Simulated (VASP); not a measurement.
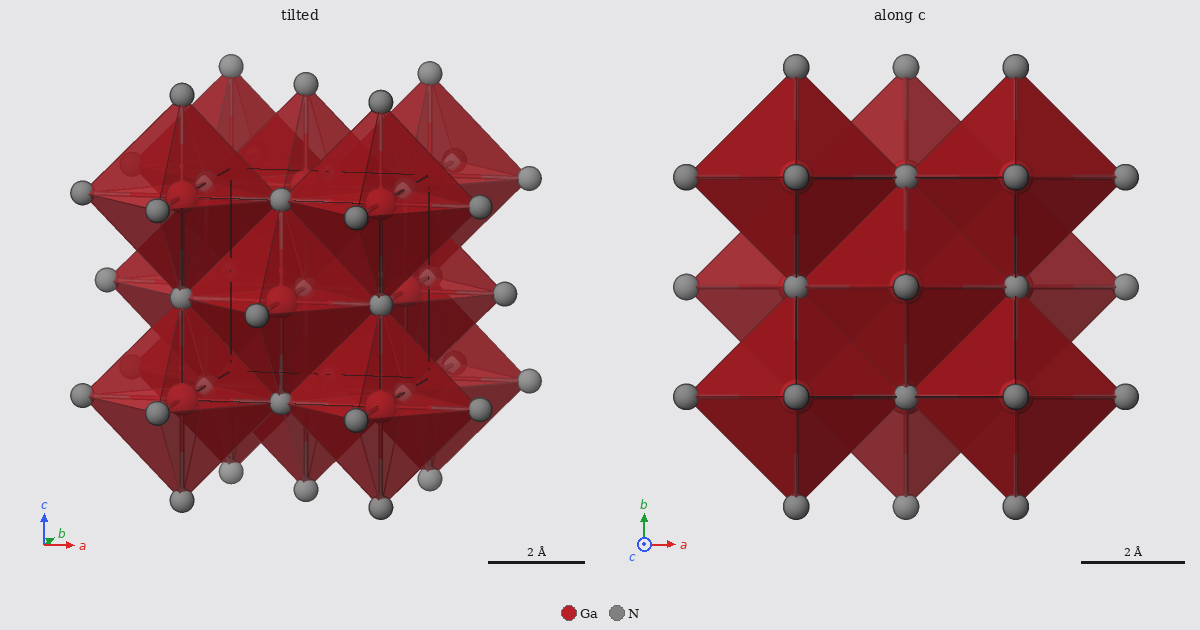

GaN, rock salt (NaCl type), space group Fm-3m (No. 225), a = 4.270 Å, b = 4.270 Å, c = 4.270 Å, α = 90.00°, β = 90.00°, γ = 90.00°. The image is a polyhedral drawing of a crystal, viewed slightly off an axis and along the c axis. The parallelepiped is the conventional unit cell. A few atoms beyond the faces are included. The cell is a structure listed in the Materials Project. Other forms of this composition are known.

One fixed geometry was run with a growing share of exact exchange in a hybrid functional. Alike in all runs: VASP 6.6.1; functional HSE(alpha, omega); VASP's PAW PBE potentials, release 64 (Ga_d, N); cutoff 520 eV; k mesh 6 × 6 × 6 on the run's cell of 2 atoms; occupations fermi-dirac, width 0.05 eV; no spin polarisation; no spin-orbit coupling.

| share of exact exchange | gap (eV) | pressure (GPa) |
| --- | --- | --- |
| 0.05 | 0.61 | -1.6 |
| 0.10 | ? | ? |
| 0.15 | 1.10 | -5.4 |
| 0.20 | 1.36 | -7.2 |
| 0.25 | 1.63 | -9.0 |
| 0.30 | 1.90 | -10.8 |
| 0.40 | 2.46 | -14.2 |
| 0.50 | 3.05 | -17.5 |

Fit a straight line to the gaps given and fill in the missing row.

The line is gap = 0.29 eV + 5.44 eV × share, which gives 0.84 eV at 0.10. The run gave 0.85 eV and a pressure of -3.6 GPa.

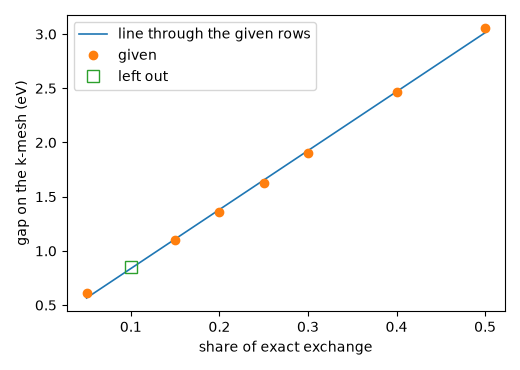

Gap against the share of exact exchange. Gaps are the least found among the computed k-points, which can miss the band edges.

Caveat: the k mesh is coarse (spacing up to 0.42 Å⁻¹), so the values aren't converged, least of all with exact exchange; the PAW data sets were made with another functional, which shifts forces and pressure a little.

Time and hardware: 8 timed runs behind this (HSE(alpha single point; inputs of 2 atoms) took 4.5 to 6.6 min of wall time each (median 5.8 min), on one MPI rank of Intel Xeon Platinum 8488C (Sapphire Rapids). Launch command: `mpirun -np 1 vasp_std > vasp.out`. The hosts were shared with other jobs.
